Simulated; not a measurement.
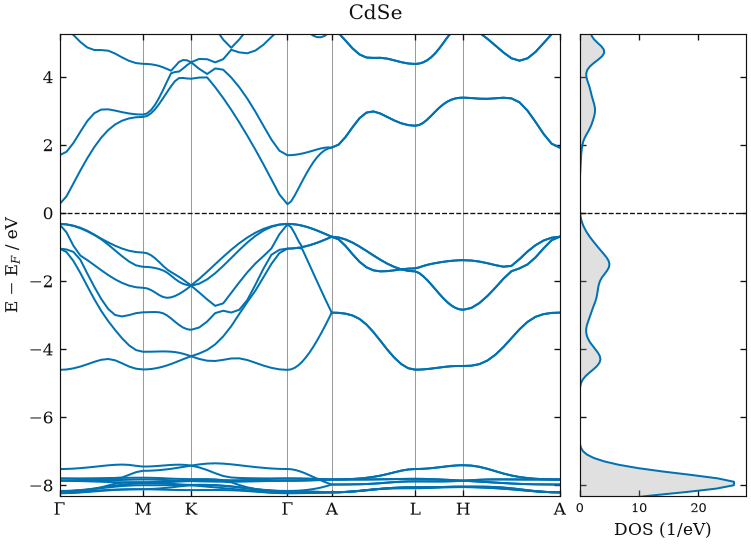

Band structure and density of states. Energies are counted from the Fermi level. The path runs straight from each named point to the next. The DOS curve is built from the levels of the k mesh with Gaussians 0.55 eV wide, which also blur the band edges; ripples of that width can come from the mesh.

Which Bravais lattice do the labels of the path belong to?

Answer. A hexagonal (primitive) lattice: the path Γ–M–K–Γ–A–L–H–A runs through the special points of its Brillouin zone.

Input of the run:

```yaml
crystal:
  lattice:
    - [4.3, 0.0, 0.0]
    - [-2.15, 3.7239092363, 0.0]
    - [0.0, 0.0, 7.02]
  atoms:
    - { symbol: Cd, position: [0.6666666667, 0.3333333333, 0.5] }
    - { symbol: Cd, position: [0.3333333333, 0.6666666667, 0.0] }
    - { symbol: Se, position: [0.6666666667, 0.3333333333, 0.885] }
    - { symbol: Se, position: [0.3333333333, 0.6666666667, 0.385] }
kpoints:
  mp_grid: { grid: [7, 7, 4] }
  band_path:
    path:
      - [0.0, 0.0, 0.0]
      - [0.5, 0.0, 0.0]
      - [0.3333333333, 0.3333333333, 0.0]
      - [0.0, 0.0, 0.0]
      - [0.0, 0.0, 0.5]
      - [0.5, 0.0, 0.5]
      - [0.3333333333, 0.3333333333, 0.5]
      - [0.0, 0.0, 0.5]
    npoints: 12
scf:
  occupations: { method: fermi_dirac, width: 0.05 }
hamiltonian:
  xc: pbesol
  pseudopotentials: { kind: all_electron, lapw: { basis_error: 0.002 } }
output:
  forces: true
  stress: true
  eigenvalues: true
```

System: wurtzite CdSe, space group P6_3mc (No. 186), 4 atoms in the cell.

Level of theory: PBEsol, all-electron LAPW, no spin polarisation, no spin-orbit coupling, 7×7×4 k mesh.

Is there a gap? Give its size, its kind and where the band edges lie.

Answer. The bands leave a gap. The gap along this path is 0.58 eV and direct: both edges lie at Γ.

What are the direct gaps at M, H and K?

Answer. The direct gaps are 3.99 eV at M, 4.78 eV at H and 6.07 eV at K.

Where is the tallest peak of the filled states in the window?

Answer. Within the window shown, the tallest peak of the filled states lies 7.6 eV under the valence-band top, at about 26 states per eV and cell.

How many bands meet at the valence-band top?

Answer. Two bands meet at the valence-band top at Γ: it is doubly degenerate (spin aside). The next level lies only 0.01 eV lower.

Spin-orbit coupling is left out, which matters for Se. LDA, GGA and most meta-GGA functionals understate gaps.

The PBEsol band structure behind this (4 atoms in its input) took 69 s (wall time) on 2 threads of Intel Xeon at 2.5 GHz (Skylake/Cascade Lake). Command: `dft run input.yaml --threads 2 --pin off --max-ram 8192MiB --backend cpu --events-out ev --progress --plain --runs-dir out`. The host was shared with other jobs. The program was a development build.
